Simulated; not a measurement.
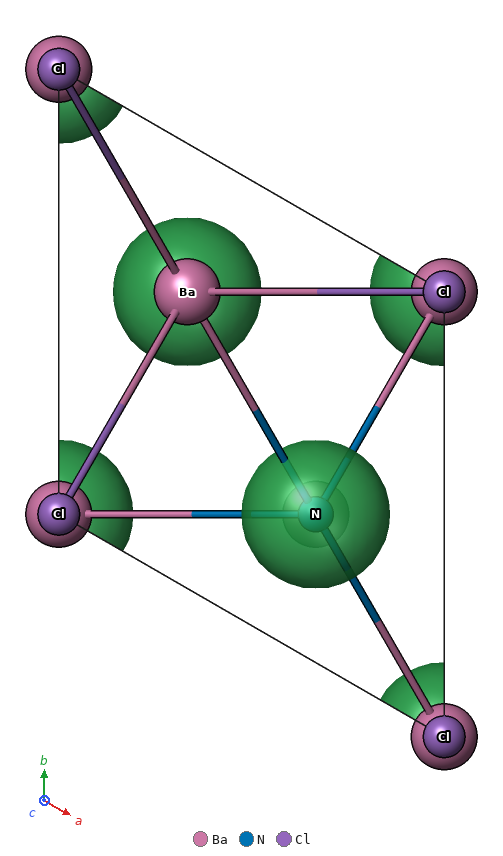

Figure. Ba₂NCl. Density of the Kohn–Sham states from −10.01 to −9.78 eV about the valence-band maximum (a separate group of bands), scaled to one electron a cell: green surface at 0.15 1/Å³, in the conventional cell seen along the c axis.

Space group R-3m. The cell comes from a database of computed structures, not from a measurement.

Method: DFT PBE, scalar-relativistic, plane waves, PAW.

Core electrons are frozen (PAW), so the fields are smoothed inside the atomic spheres.

```yaml
crystal:
  lattice:
    - [4.13226, 0.00000, 0.00000]
    - [-2.06613, 3.57864, 0.00000]
    - [0.00000, 0.00000, 22.94382]
  atoms:
    - { symbol: Ba, position: [0.66667, 0.33333, 0.56479] }
    - { symbol: Ba, position: [0.33333, 0.66667, 0.89812] }
    - { symbol: Ba, position: [0.00000, 0.00000, 0.23146] }
    - { symbol: Ba, position: [0.00000, 0.00000, 0.76854] }
    - { symbol: Ba, position: [0.66667, 0.33333, 0.10188] }
    - { symbol: Ba, position: [0.33333, 0.66667, 0.43521] }
    - { symbol: N, position: [0.66667, 0.33333, 0.83333] }
    - { symbol: N, position: [0.00000, 0.00000, 0.50000] }
    - { symbol: N, position: [0.33333, 0.66667, 0.16667] }
    - { symbol: Cl, position: [0.66667, 0.33333, 0.33333] }
    - { symbol: Cl, position: [0.33333, 0.66667, 0.66667] }
    - { symbol: Cl, position: [0.00000, 0.00000, 0.00000] }
```

### Which atoms and orbitals make up these states?

Löwdin projections on the PAW files' atomic orbitals give N 2s (70 %) and Ba 5p (25 %).
- In space (atomic cells sized by Bader volumes) the density divides as N about 70 %, Ba about 30 % and Cl little.
- It nearly vanishes midway along the shortest Ba–N contact.
- It nearly vanishes midway along the shortest Ba–Cl contact.
- The group holds 2 electrons when full, in the cell of the calculation (4 atoms).
- Little of the density lies between the atoms' surroundings.

Cost of the run: 57 s on 1 thread of Arm Neoverse N1, with other jobs on the host, peak memory 0.6 GiB.
